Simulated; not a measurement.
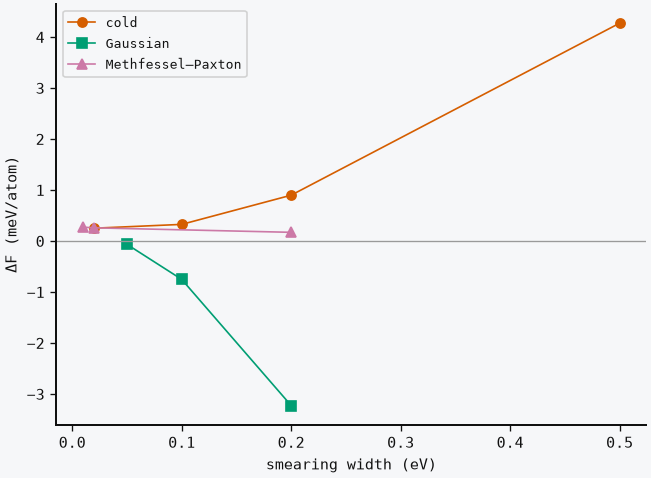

Free energy against smearing width for several smearing schemes.
- system: Ge2Pt (Pnnm, 6 atoms in the cell)
- method: DFT PBE, scalar-relativistic, plane waves, PAW; cutoff 420 eV, 6×6×12 k-mesh
ΔF is counted from the tetrahedron result.

How far does each scheme shift the free energy at its largest width?

Cold smearing: 4.3 meV/atom at 0.5 eV. Gaussian smearing: −3.2 meV/atom at 0.2 eV. Methfessel–Paxton smearing: within 1 meV/atom of zero at 0.2 eV. Plain smearing lowers the free energy by a term of second order in the width; Methfessel–Paxton and cold smearing are built to cancel that term.

Timing: 11 timed runs behind this (PBE single point; inputs of 6 atoms) took 28 to 36 s of wall time each (median 30 s), on one thread of Arm Neoverse V2. The hosts were shared, so the times are rough. The program was a development build.
